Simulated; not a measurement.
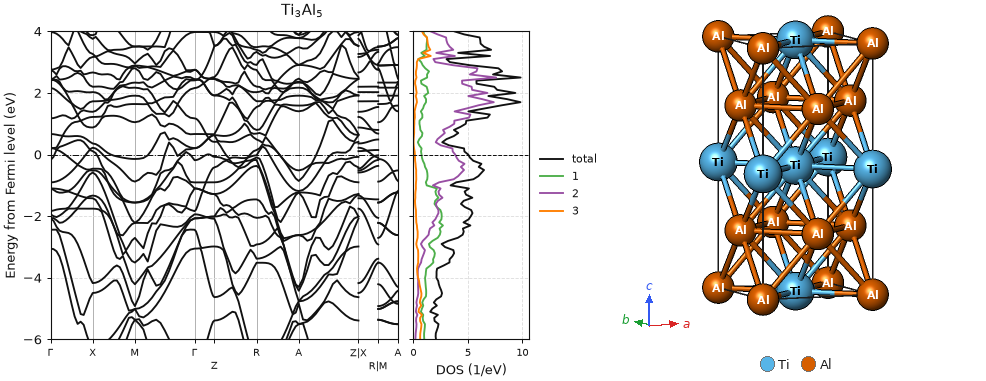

Band structure and density of states, beside the structure. Energies are counted from the Fermi level. The partial curves are projected on Löwdin-orthogonalised atomic shells.

System: Ti3Al5, space group P4/mmm, 8 atoms in the cell.

Computed with an electronic-structure code: DFT r2SCAN, scalar-relativistic, plane waves, PAW, no spin polarisation, 10×10×4 k mesh, 500 eV cutoff, Gaussian smearing of 0.1 eV.

The numbered curves are projections. Which is which? The candidates: Al 3p, Al 3s, Ti 3d.

1 is Al 3p; 2 is Ti 3d; 3 is Al 3s.

Does this material conduct, going by its bands?

A metal: 3 bands cross the Fermi level along this path.

The r2SCAN single point behind this (8 atoms in its input) took 3.3 min (wall time) on 2 threads of Intel Xeon at 2.5 GHz (Skylake/Cascade Lake), with a peak memory of 1 GiB. The host was shared, and the program was a development build.
